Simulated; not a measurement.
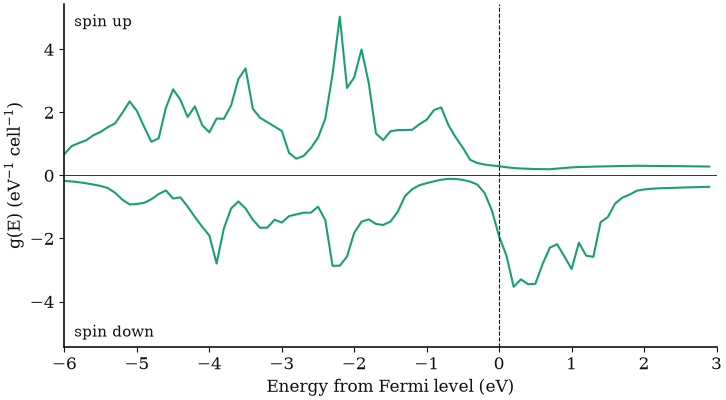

Density of states. Energies are counted from the Fermi level. Spin-down states are drawn negative.

Structure: FeRh, space group Pm-3m, 2 atoms in the cell.

Method: DFT PBE, scalar-relativistic, plane waves, PAW, spin-polarised, 6×6×6 k mesh, 420 eV cutoff, Gaussian smearing of 0.1 eV.

Question: What is the density of states at the Fermi level?

Answer: It is a metal. The density of states at the Fermi level isn't well fixed here: it changes fast, and within 0.3 eV it runs from 0.68 to 3.8 per eV and cell.

Question: What do the unequal spin channels mean for the moment?

Answer: The two spin channels differ: the cell has a net moment of 4.2 μB, with spin up in the majority.

The k mesh is coarse for this system.

Run time: the PBE single point behind this (2 atoms in its input) took 6 s (wall time) on one thread (processor not recorded). The program was a development build.
